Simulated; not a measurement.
This input was run:

```
crystal:
  lattice:
    - [0.0, 2.7580259682, 2.7580259682]
    - [2.7580259682, 0.0, 2.7580259682]
    - [2.7580259682, 2.7580259682, 0.0]
  atoms:
    - { symbol: Ca, position: [0.0, 0.0, 0.0] }
    - { symbol: F, position: [0.75, 0.75, 0.75] }
    - { symbol: F, position: [0.25, 0.25, 0.25] }
kpoints:
  mp_grid: { grid: [9, 9, 9] }
  band_path:
    path:
      - [0.0, 0.0, 0.0]
      - [0.5, 0.0, 0.5]
      - [0.625, 0.25, 0.625]
      - [0.375, 0.375, 0.75]
      - [0.0, 0.0, 0.0]
      - [0.5, 0.5, 0.5]
      - [0.5, 0.25, 0.75]
      - [0.5, 0.0, 0.5]
    npoints: 8
scf:
  occupations: { method: fermi_dirac, width: 0.03 }
hamiltonian:
  xc: r2scan
  pseudopotentials: { kind: paw }
output:
  forces: true
  stress: true
  eigenvalues: true
  efg: { contact_densities: true }
  populations: true
  bader: true
  dos: { projected: true, de: 0.2, e_range: [-14, 8] }
```

What will the band structure and density of states look like? The path is Γ–X–U–K–Γ–L–W–X.

An insulator. The gap along this path is 7.78 eV and indirect, from the valence-band top at X to the conduction-band bottom at Γ; the smallest direct gap is 8.04 eV, at Γ. The top valence level at X is a single band, not degenerate (spin aside). The top valence band spans 0.8 eV and the lowest conduction band 2.3 eV. The direct gaps are 9.02 eV at U, 8.67 eV at X and 9.08 eV at W.

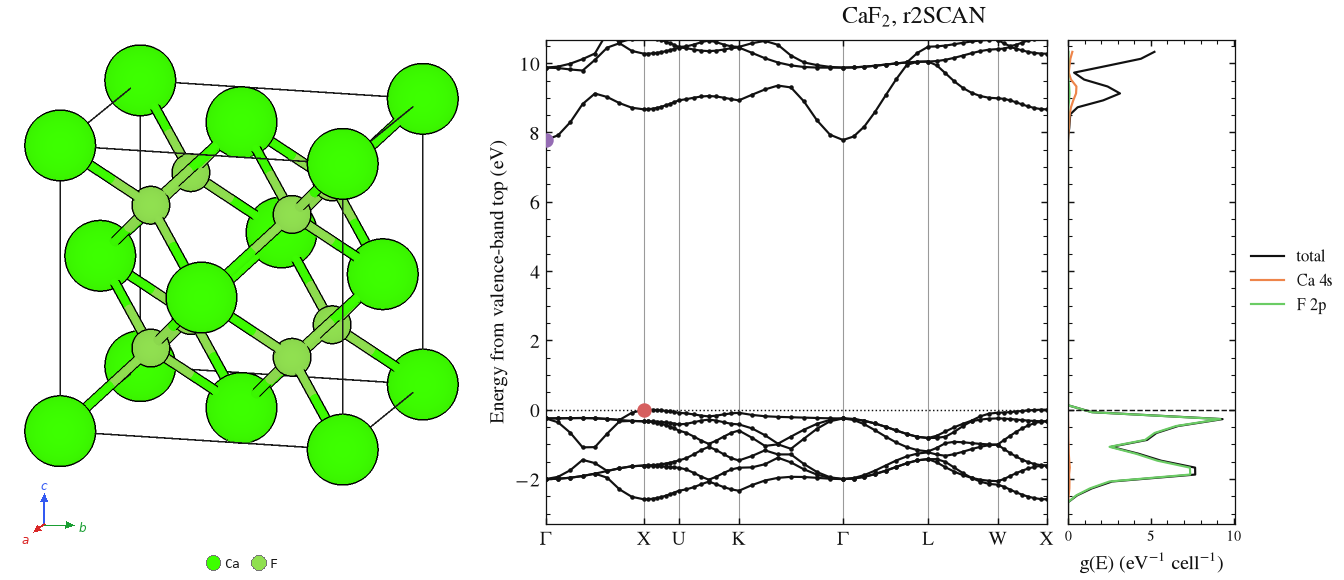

Band structure and density of states, beside the structure. Energies are counted from the top of the valence band. The path runs straight from each named point to the next. The partial curves are projected on Löwdin-orthogonalised atomic shells; they sum to less than the total at higher energies, where shells without a projector contribute.

The picture comes from a calculation with the program.

The run behind this (3 atoms in its input) took 14 s on one thread (processor not recorded). The program was a development build.
